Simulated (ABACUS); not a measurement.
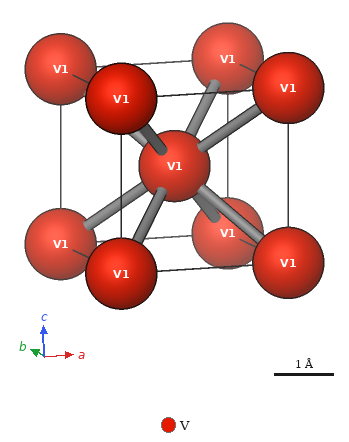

Figure 1. The structure as given in the input (ball-and-stick view of the cell 2 times as large as that of the calculation, set on its symmetry axes, seen slightly off an axis; atoms are numbered from 1 in the order of the input). Near neighbours in the crystal (not all of them lie inside the picture): V has 8 V at 2.62 Å.

# Geometry relaxation of V (part 1 of 2)

- system: V (1 atom in the cell)
- method: Kohn-Sham DFT of a periodic cell, rSCAN, SG15 ONCV 1.2 PBE, spin-polarised (ABACUS 3.10.1)

The structure derives from an entry of the Crystallography Open Database.

### Log
```
ABACUS v3.10.1

               Atomic-orbital Based Ab-initio Computation at UStc

 ------------------------------------------------------------------------------------

 READING GENERAL INFORMATION
                           global_out_dir = OUT.V/
                           global_in_card = INPUT
                               pseudo_dir = ./
                              orbital_dir =
                                    DSIZE = 4
                                    GSIZE = 1

 READING UNITCELL INFORMATION
                                    ntype = 1
                  lattice constant (Bohr) = 1.88973
              lattice constant (Angstrom) = 1

 READING ATOM TYPE 1
                               atom label = V
                      L=0, number of zeta = 1
                      L=1, number of zeta = 1
                      L=2, number of zeta = 1
             number of atom for this type = 1
               magnetization of element 1 = 2

                        TOTAL ATOM NUMBER = 1
DIRECT COORDINATES
    atom                   x                   y                   z     mag                  vx                  vy                  vz
taud_V1            0.0000000000        0.0000000000        0.0000000000  2.0000        0.0000000000        0.0000000000        0.0000000000

                          Volume (Bohr^3) = 88.5497
                             Volume (A^3) = 13.1217

 Lattice vectors: (Cartesian coordinate: in unit of a_0)
             +2.57358                  +0                  +0
            -0.857859            +2.42639                  +0
            -0.857859             -1.2132            +2.10132
 Reciprocal vectors: (Cartesian coordinate: in unit of 2 pi/a_0)
            +0.388564           +0.137378           +0.237946
                   -0           +0.412134           +0.237946
                   +0                  -0           +0.475892
 The esolver type has been set to : ksdft_pw

                PAO radial cut off (Bohr) = 10

 Read in pseudopotential file is V_ONCV_PBE-1.2.upf
                     pseudopotential type = NC
          exchange-correlation functional = PBE
                 nonlocal core correction = 0
                        valence electrons = 13
                                     lmax = 2
                           number of zeta = 0
                     number of projectors = 6
                           L of projector = 0
                           L of projector = 0
                           L of projector = 1
                           L of projector = 1
                           L of projector = 2
                           L of projector = 2
 XC functional updated to : MGGA_X_RSCAN+MGGA_C_RSCAN
          exchange-correlation functional = MGGA_X_RSCAN+MGGA_C_RSCAN
     initial pseudo atomic orbital number = 0
 The readin total magnetization is 2

 SETUP THE ELECTRONS NUMBER
             electron number of element V = 13
       total electron number of element V = 13
            AUTOSET number of electrons:  = 13
                           occupied bands = 7
                                   NBANDS = 12
                                   NLOCAL = 9

%%%%%%%%%%%%%%%%%%%%%%%%%%%%%%%%%%%%%%%%%%%%%%%%%%%%%%%%%%%%%%%%%%%%%%%%%%%%%%%%%%%%%%%%%%%%%%%%%%%%%%%%%%
 Warning: the number of valence electrons in pseudopotential > 5 for V: [Ar] 3d3 4s2
 Pseudopotentials with additional electrons can yield (more) accurate outcomes, but may be less efficient.
 If you're confident that your chosen pseudopotential is appropriate, you can safely ignore this warning.
%%%%%%%%%%%%%%%%%%%%%%%%%%%%%%%%%%%%%%%%%%%%%%%%%%%%%%%%%%%%%%%%%%%%%%%%%%%%%%%%%%%%%%%%%%%%%%%%%%%%%%%%%%

 SETUP THE PLANE WAVE BASIS
 energy cutoff for charge/potential (unit:Ry) = 388
            fft grid for charge/potential = [ 32, 32, 32 ]
                        fft grid division = [ 1, 1, 1 ]
        big fft grid for charge/potential = [ 32, 32, 32 ]
                                     nbxx = 32768
                                     nrxx = 32768

 SETUP PLANE WAVES FOR CHARGE/POTENTIAL
                    number of plane waves = 11393
                         number of sticks = 689

 PARALLEL PW FOR CHARGE/POTENTIAL
     PROC   COLUMNS(POT)             PW
        1            689          11393
 --------------- sum -------------------
        1            689          11393
                            number of |g| = 206
                                  max |g| = 34.8768
                                  min |g| = 0

----------- Double Check Mixing Parameters Begin ------------
mixing_type: broyden
mixing_beta: 0.4
mixing_gg0: 1
mixing_gg0_min: 0.1
mixing_beta_mag: 1.6
mixing_gg0_mag: 0
mixing_ndim: 8
----------- Double Check Mixing Parameters End ------------

 LATTICE VECTORS: (CARTESIAN COORDINATE: IN UNIT OF A0)
             +2.57358                  +0                  +0
            -0.857859            +2.42639                  +0
            -0.857859             -1.2132            +2.10132
                       right hand lattice = 1
                                   NORM_A = 2.57358
                                   NORM_B = 2.57358
                                   NORM_C = 2.57358
                           ALPHA (DEGREE) = 109.471
                           BETA  (DEGREE) = 109.471
                           GAMMA (DEGREE) = 109.471

 The lattice vectors have been changed (STRU_SIMPLE.cif)

(for optimal symmetric configuration:)
                             BRAVAIS TYPE = 2
                     BRAVAIS LATTICE NAME = 02. Cubic I (body-centered)
                                    ibrav = 2
                                    IBRAV = 2
                                  BRAVAIS = BODY CENTERED CUBIC
                       LATTICE CONSTANT A = 2.97171
Original cell was already a primitive cell.
                        ROTATION MATRICES = 48
              PURE POINT GROUP OPERATIONS = 48
                   SPACE GROUP OPERATIONS = 48
                              POINT GROUP = O_h
               POINT GROUP IN SPACE GROUP = O_h

 SETUP K-POINTS
                                    nspin = 2
                   Input type of k points = Monkhorst-Pack(Gamma)
                                   nkstot = 512
                       right hand lattice = 1
(for reciprocal lattice: )
                             BRAVAIS TYPE = 3
                     BRAVAIS LATTICE NAME = 03. Cubic F (face-centered)
                                    ibrav = 3
                       right hand lattice = 1
(for k-lattice: )
                             BRAVAIS TYPE = 3
                     BRAVAIS LATTICE NAME = 03. Cubic F (face-centered)
                                    ibrav = 3
                       right hand lattice = 1
                        ROTATION MATRICES = 48
                               nkstot_ibz = 29
K-POINTS REDUCTION ACCORDING TO SYMMETRY
     IBZ    DIRECT_X    DIRECT_Y    DIRECT_Z  WEIGHT  ibz2bz
       1  0.00000000  0.00000000  0.00000000  0.0020       0
       2 -0.12500000  0.12500000  0.00000000  0.0234       1
       3 -0.25000000  0.25000000  0.00000000  0.0234       2
       4 -0.37500000  0.37500000  0.00000000  0.0234       3
       5  0.50000000  0.50000000  0.00000000  0.0117       4
       6 -0.25000000  0.12500000  0.12500000  0.0469       9
       7 -0.12500000  0.37500000 -0.25000000  0.0938      10
       8  0.50000000  0.37500000  0.12500000  0.0938      11
       9  0.50000000  0.25000000  0.25000000  0.0469      18
      10  0.37500000  0.37500000  0.25000000  0.0469      19
      11 -0.12500000  0.37500000 -0.12500000  0.0156      73
      12  0.50000000  0.25000000  0.12500000  0.0469      74
      13  0.37500000  0.37500000  0.12500000  0.0234      75
      14 -0.12500000  0.12500000  0.12500000  0.0117      79
      15  0.37500000  0.25000000  0.25000000  0.0469      82
      16 -0.25000000  0.12500000  0.25000000  0.0469      86
      17 -0.37500000  0.37500000  0.12500000  0.0469      93
      18 -0.37500000  0.25000000  0.25000000  0.0469      94
      19  0.50000000  0.50000000  0.12500000  0.0234     100
      20  0.50000000  0.37500000  0.25000000  0.0938     101
      21  0.37500000  0.37500000  0.37500000  0.0156     109
      22  0.25000000  0.25000000  0.25000000  0.0039     146
      23  0.25000000  0.25000000 -0.25000000  0.0117     150
      24 -0.37500000  0.37500000  0.25000000  0.0469     157
      25  0.50000000  0.50000000  0.25000000  0.0234     164
      26  0.50000000  0.37500000  0.37500000  0.0469     165
      27 -0.37500000  0.37500000  0.37500000  0.0117     221
      28  0.50000000  0.50000000  0.37500000  0.0234     228
      29  0.50000000  0.50000000  0.50000000  0.0020     292

                               nkstot now = 29
[... K-POINTS DIRECT COORDINATES: 29 rows ...]

           k-point number in this process = 8
       minimum distributed K point number = 7
[... stars of the k points ...]
                             nks(nspin=2) = 16
                          nkstot(nspin=2) = 58

[... K-POINTS CARTESIAN COORDINATES: 16 rows ...]

[... K-POINTS DIRECT COORDINATES: 16 rows ...]

 SETUP PLANE WAVES FOR WAVE FUNCTIONS
     energy cutoff for wavefunc (unit:Ry) = 97
              fft grid for wave functions = [ 32, 32, 32 ]
                    number of plane waves = 2123
                         number of sticks = 221

 PARALLEL PW FOR WAVE FUNCTIONS
     PROC   COLUMNS(POT)             PW
        1            221           2123
 --------------- sum -------------------
        1            221           2123

 SETUP NONLOCAL PSEUDOPOTENTIALS IN PLANE WAVE BASIS
 V non-local projectors:
 projector 1 L=0
 projector 2 L=0
 projector 3 L=1
 projector 4 L=1
 projector 5 L=2
 projector 6 L=2
      TOTAL NUMBER OF NONLOCAL PROJECTORS = 18

 Init Non-Local PseudoPotential table :
 Init Non-Local-Pseudopotential done.

                                     npwx = 1449

 -------------------------------------------
 SELF-CONSISTENT
 -------------------------------------------
                                 init_chg = atomic

 PW ALGORITHM --------------- ION=   1  ELEC=   1--------------------------------
          total magnetism (Bohr mag/cell) = 0.913001
       absolute magnetism (Bohr mag/cell) = 0.913001
                        nelec for spin up = 6.9565
                      nelec for spin down = 6.0435

 Density error is 0.149259482759
                          Error Threshold = 0.01
----------------------------------------------------------
     Energy           Rydberg                 eV
----------------------------------------------------------
 E_KohnSham     -142.2650953718      -1935.6159235693
 E_Harris       -145.2334303088      -1976.0021922854
 E_Fermi        1.3239458339         18.0132071838
----------------------------------------------------------

 PW ALGORITHM --------------- ION=   1  ELEC=   2--------------------------------
          total magnetism (Bohr mag/cell) = 0.25458186173
       absolute magnetism (Bohr mag/cell) = 0.325959500205
                        nelec for spin up = 6.62729093087
                      nelec for spin down = 6.37270906913

 Density error is 0.00674368705315
                          Error Threshold = 0.00114814986738
----------------------------------------------------------
     Energy           Rydberg                 eV
----------------------------------------------------------
 E_KohnSham     -142.2581014564      -1935.5207664687
 E_Harris       -142.6375738586      -1940.6837533732
 E_Fermi        1.2690963807         17.2669420884
----------------------------------------------------------

 PW ALGORITHM --------------- ION=   1  ELEC=   3--------------------------------
          total magnetism (Bohr mag/cell) = 0.309854059117
       absolute magnetism (Bohr mag/cell) = 0.3237483236
                        nelec for spin up = 6.65492702956
                      nelec for spin down = 6.34507297044

 Density error is 0.00100956400666
                          Error Threshold = 5.18745157934e-05
----------------------------------------------------------
     Energy           Rydberg                 eV
----------------------------------------------------------
 E_KohnSham     -142.2787411161      -1935.8015834452
 E_Harris       -142.2576324952      -1935.5143859244
 E_Fermi        1.2731032160         17.3214578795
----------------------------------------------------------

 PW ALGORITHM --------------- ION=   1  ELEC=   4--------------------------------
          total magnetism (Bohr mag/cell) = 0.341847479303
       absolute magnetism (Bohr mag/cell) = 0.344620818707
                        nelec for spin up = 6.67092373965
                      nelec for spin down = 6.32907626035

 Density error is 0.00030384046248
                          Error Threshold = 7.76587697427e-06
----------------------------------------------------------
     Energy           Rydberg                 eV
----------------------------------------------------------
 E_KohnSham     -142.2883567259      -1935.9324105289
 E_Harris       -142.2738944094      -1935.7356406183
 E_Fermi        1.2715707894         17.3006081457
----------------------------------------------------------

 PW ALGORITHM --------------- ION=   1  ELEC=   5--------------------------------
          total magnetism (Bohr mag/cell) = 0.326581677114
       absolute magnetism (Bohr mag/cell) = 0.327614097273
                        nelec for spin up = 6.66329083856
                      nelec for spin down = 6.33670916144

 Density error is 6.36196894981e-05
                          Error Threshold = 2.33723432677e-06
----------------------------------------------------------
     Energy           Rydberg                 eV
----------------------------------------------------------
 E_KohnSham     -142.2895596933      -1935.9487777402
 E_Harris       -142.2811048913      -1935.8337442567
 E_Fermi        1.2692900830         17.2695775439
----------------------------------------------------------

 PW ALGORITHM --------------- ION=   1  ELEC=   6--------------------------------
          total magnetism (Bohr mag/cell) = 0.291656600385
       absolute magnetism (Bohr mag/cell) = 0.292264573651
                        nelec for spin up = 6.64582830019
                      nelec for spin down = 6.35417169981

 Density error is 5.79532150853e-06
                          Error Threshold = 4.89382226908e-07
----------------------------------------------------------
     Energy           Rydberg                 eV
----------------------------------------------------------
 E_KohnSham     -142.2896815289      -1935.9504353989
 E_Harris       -142.2861952794      -1935.9030025412
 E_Fermi        1.2679055803         17.2507404178
----------------------------------------------------------

 PW ALGORITHM --------------- ION=   1  ELEC=   7--------------------------------
          total magnetism (Bohr mag/cell) = 0.284592808812
       absolute magnetism (Bohr mag/cell) = 0.284729118127
                        nelec for spin up = 6.64229640441
                      nelec for spin down = 6.35770359559

 Density error is 7.55465936972e-07
                          Error Threshold = 4.45793962195e-08
```
